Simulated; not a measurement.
```
Ni S
1.0
     9.55095    0.00000    0.00000
    -4.77548    8.27137    0.00000
     0.00000    0.00000    3.15160
Ni S
9 9
Direct
  0.17808 0.08904 0.08935
  0.84475 0.42238 0.42268
  0.51142 0.75571 0.75602
  0.91096 0.82192 0.08935
  0.57762 0.15525 0.42268
  0.24429 0.48858 0.75602
  0.91096 0.08904 0.08935
  0.57762 0.42238 0.42268
  0.24429 0.75571 0.75602
  0.10812 0.55406 0.28172
  0.77479 0.88740 0.61505
  0.44146 0.22073 0.94838
  0.44594 0.89188 0.28172
  0.11260 0.22521 0.61505
  0.77927 0.55854 0.94838
  0.44594 0.55406 0.28172
  0.11260 0.88740 0.61505
  0.77927 0.22073 0.94838
```

Space group R3m; the program warned that a starting moment wasn't kept; spin-polarised, but the moments vanished.

These are results of an electronic-structure code, Kohn-Sham DFT of a periodic cell, BLYP with D4, built-in PAW, not measurements.

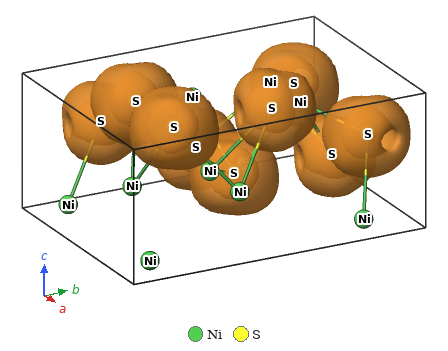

NiS. Isosurface of the electron localisation function at 0.75 (orange), seen slightly off an axis. Core shells and regions of very low density are left out. Sticks mark near contacts.

Core electrons are frozen (PAW), and the valence fields are smoothed inside the atomic spheres.

Describe the localisation domains.

Answer. The ELF exceeds this value in nine regions wrapped around S (the valence shell of each), counted in one cell of 18 atoms. Regions shared between cells count once. Along the contacts the grid gives the following. Ni–S (2.22 Å): the ELF peaks at about 0.90 in the valence shell of S, 0.8 Å from its nucleus, and is about 0.50 at the midpoint. Ni–S (2.26 Å): the ELF peaks at about 0.85 in the valence shell of S, 0.8 Å from its nucleus, and is about 0.50 at the midpoint.

Does the calculation give a band gap?

Answer. It has no gap at the Fermi level in this calculation; for some compounds with open d or f shells that is a failure of the functional, or of the magnetic order tried, and not a property.

Timing: the BLYP+D4 cell relaxation behind this (6 atoms in its input) took 3.4 min (wall time) on 2 threads of Intel Xeon Platinum 8259CL (Skylake/Cascade Lake), with a peak memory of 0.8 GiB. Command: `dft run input.yaml --threads 2 --pin off --max-ram 5632MiB --backend cpu --events-out ev --progress --plain --runs-dir out`. The host was shared, so the time is rough. The program was a development build.
